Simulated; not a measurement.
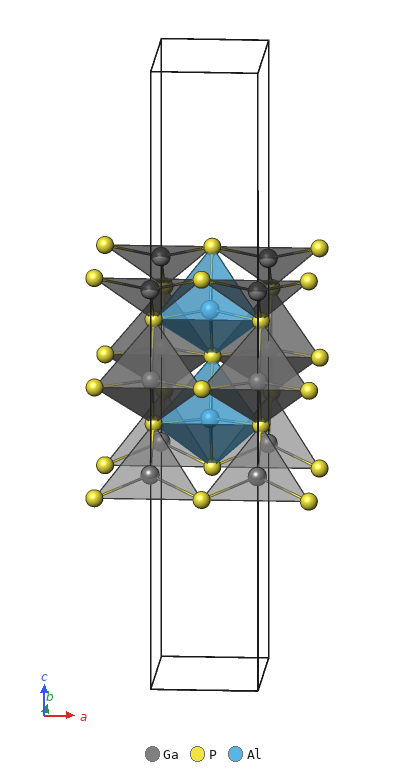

Figure: polyhedral view from the side at a slight tilt. The parallelepiped is the simulation cell. Some atoms of the next cells are drawn as well.

Al$_{2}$Ga$_{3}$P$_{5}$, a = 3.86 Å, b = 5.45 Å, c = 22.72 Å, α = 90.00°, β = 90.00°, γ = 90.00°.

All computed values are from DFT PBEsol, scalar-relativistic, plane waves, PAW. Settings: a basis cut at 420 eV, k-points on a 7×5×1 grid, Gaussian smearing of 0.05 eV, no spin polarisation.

Classify it as metallic or gapped, with the value.

A semiconductor at this level, with a gap of 1.03 eV on the k-mesh (the true edges may lie between mesh points, so the gap can be somewhat smaller).

It goes back to a structure based on an entry of the Materials Project, from which, or from its relaxed cell, a slab was cut. The atoms were relaxed in a fixed cell with DFT PBEsol, scalar-relativistic, plane waves, PAW.

Time and hardware: the PBEsol relaxation behind this (10 atoms in its input) needed 2.8 min of wall time on one thread of Arm Neoverse V2, with a peak memory of 0.63 GiB. The host was shared, and the program was a development build.
